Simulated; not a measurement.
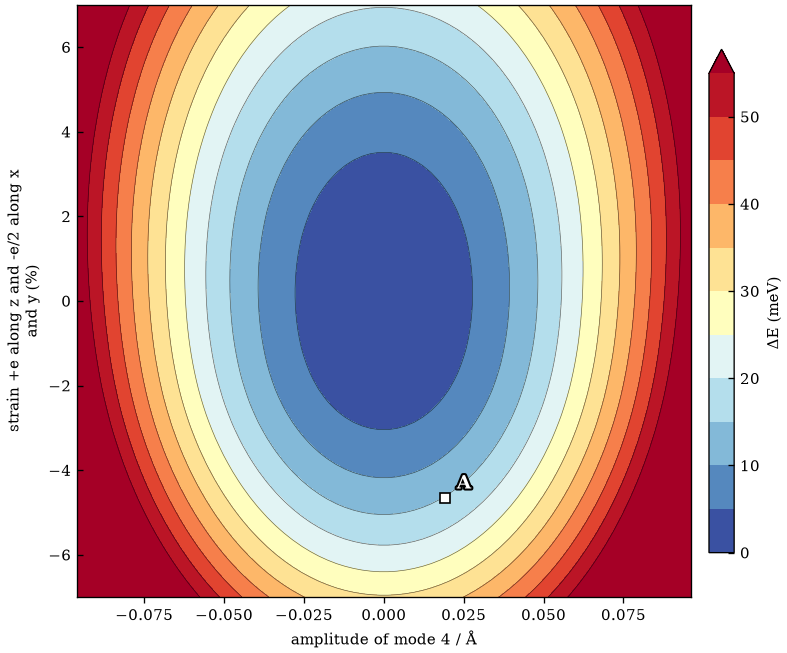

InPd (Pm-3m, No. 221; 2 atoms in the cell). 
- The energy is mapped over a normal mode and a strain (zone-centre modes of the 2-atom cell of this scan) (x, y and z along the cube axes).
- Coordinates scanned: (1) amplitude of mode 4 (131 cm⁻¹), largest displacement in the unstrained cell; (2) strain +e along z and -e/2 along x and y.
- Nothing is relaxed (the pattern is fixed in fractional coordinates).
- Grid: 11 × 7 points; 42 points were computed and 35 follow by symmetry.
- Points are written as (first, second).
- Energies are in meV per cell, from the lowest grid point.
- All numbers below come from DFT PBE, scalar-relativistic, plane waves, PAW. Settings: cutoff 420 eV, k-mesh 14×14×14, gaussian smearing 0.15 eV, no spin polarisation.

Drawn: filled contours, one colour for all values above the top of the scale, the point A. Between grid points the surface is interpolated.

**Is A at rest? If not, where is it pushed?**

A, at (0.019 Å, −4.67 %), is not a stationary point. The computed force is 270 meV for each Å towards smaller values of the first coordinate and 5.8 meV for each 1 % towards larger values of the second coordinate.

Time and hardware: the run behind this (2 atoms in its input) took 8.9 min of wall time on one thread of Intel Xeon 6975P-C (Granite Rapids). Launch command: `dft run input.yaml --threads 1 --pin off --max-ram 2048MiB --backend cpu --events-out ev --progress --plain --runs-dir out`. The host was shared with other jobs. The program was a development build.
